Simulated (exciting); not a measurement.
**Energy of Co along an even scaling of the cell**

System: Co (Fm-3m, 1 atom in the cell).
Method: Kohn-Sham DFT of a periodic cell, PBE, all-electron LAPW+lo, shipped species files, spin-polarised (exciting sodium).

The 7 runs differ only in the geometry, by an even scaling of the cell at fixed fractional positions. The structure derives from a Materials Project entry.

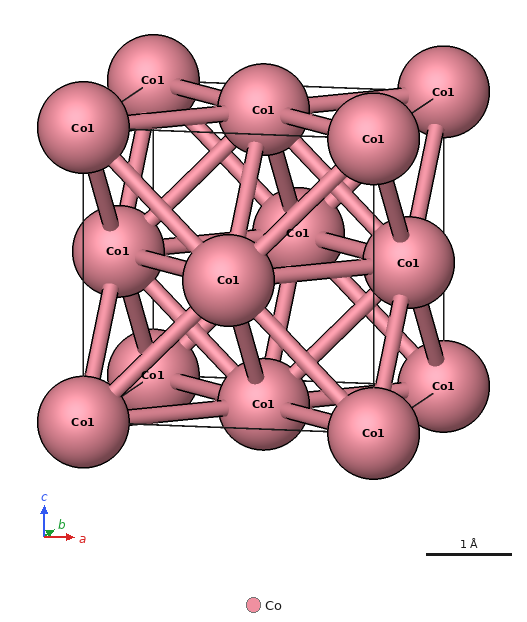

Figure 1. The structure of run 4 (ball-and-stick view of the cell 4 times as large as that of the calculation, set on its symmetry axes, seen slightly off an axis; atoms are numbered from 1 in the order of the input).

### Input of run 4
```
<input>
  <title>Co</title>
  <structure speciespath="./" tshift="false">
    <crystal scale="1">
      <basevect>0.000000000000 3.319601069181 3.319601069181</basevect>
      <basevect>3.319601069181 0.000000000000 3.319601069181</basevect>
      <basevect>3.319601069181 3.319601069181 0.000000000000</basevect>
    </crystal>
    <species speciesfile="Co.xml" rmt="2">
      <atom coord="0.000000000000 0.000000000000 0.000000000000" bfcmt="0 0 -8"/>
    </species>
  </structure>
  <groundstate do="fromscratch" ngridk="13 13 13" rgkmax="8" gmaxvr="14" lmaxapw="10" lmaxmat="10" lmaxvr="8" xctype="GGA_PBE" stype="Fermi Dirac" swidth="0.00183747" nempty="20" ValenceRelativity="iora*" epsengy="1e-06" epspot="1e-06" maxscl="120" tforce="true" outputlevel="normal">
    <spin reducebf="0.5"/>
  </groundstate>
</input>
```

Command:
```bash
OMP_NUM_THREADS=1 exciting_smp
```

Lattice vectors (Å) and fractional positions of run 4:
```
   0.000000    1.756657    1.756657
   1.756657    0.000000    1.756657
   1.756657    1.756657    0.000000
Co  0.000000  0.000000  0.000000
```

Run 6 has the same physical settings and fractional positions; its lattice vectors (Å) are:
```
   0.000000    1.779774    1.779774
   1.779774    0.000000    1.779774
   1.779774    1.779774    0.000000
```

### Results, with one run withheld

```csv
run,volume per atom (Å³),"free energy per atom, from the lowest run given (meV)"
1,10.191,35.45
2,10.408,16.47
3,10.625,5.80
4,10.842,1.22
5,11.058,0.00
6,11.275,?
7,11.492,20.57
```

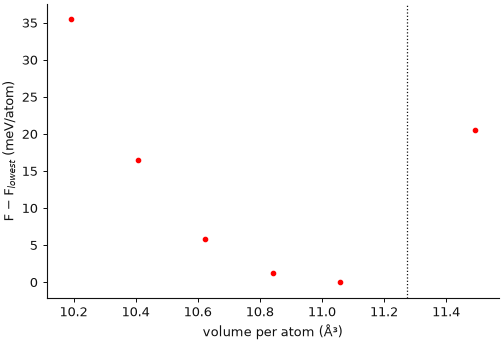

Figure 2. Free energy per atom of the runs given; the dotted line marks run 6.

Fit the runs given and predict run 6.

A cubic polynomial in V^(−2/3) (the Birch–Murnaghan form), fitted to the 6 runs given, misses them by at most 1.05 meV per atom. With x = V^(−2/3) − 0.20523 Å⁻², it reads F = 1.5805 + 1732.3 x + 3.9699e+05 x² − 4.3427e+06 x³ (meV per atom). At run 6 it gives 7.70 meV per atom, and the run itself gives 7.05. The fit has its minimum at 10.924 Å³ per atom, where V d²F/dV² gives 228 GPa: the bulk modulus at this level, since symmetry fixes the shape and the positions.

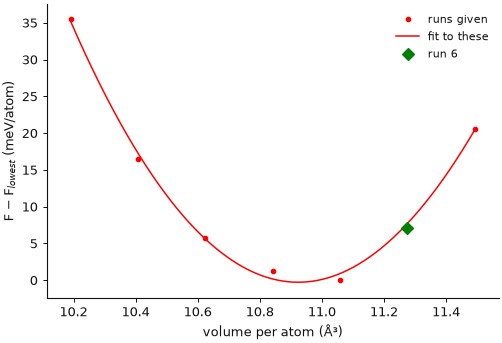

Figure 3. The fit and the withheld run.

### Some lines of the output (run 6)
```
[...]
 Fermi energy                               :         0.34305633
 DOS at Fermi energy (states/Ha/cell)       :        29.38820087
 Absolute change in total energy   (target) :  0.182196E-04  ( 0.100000E-05)
 Total energy                               :     -1393.47457576
 Fermi energy                               :         0.34305543
 DOS at Fermi energy (states/Ha/cell)       :        29.38757335
 Absolute change in total energy   (target) :  0.915026E-06  ( 0.100000E-05)
 Total energy                               :     -1393.47457633
 Fermi energy                               :         0.34305504
 DOS at Fermi energy (states/Ha/cell)       :        29.38728652
 Absolute change in total energy   (target) :  0.563446E-06  ( 0.100000E-05)
 Total energy                               :     -1393.47458526
 Fermi energy                               :         0.34305494
 DOS at Fermi energy (states/Ha/cell)       :        29.38721245
```

Notes: Points of doubt noted for this run: forces with spin.

Wall-clock times: PBE single point, 2.4 min; PBE equation of state (6 runs), 91 s to 2.8 min each. They ran on one thread of Intel Xeon Platinum 8488C (Sapphire Rapids). The times give a sense of scale, and aren't a controlled comparison. The hosts were shared with other jobs, which can slow a run.
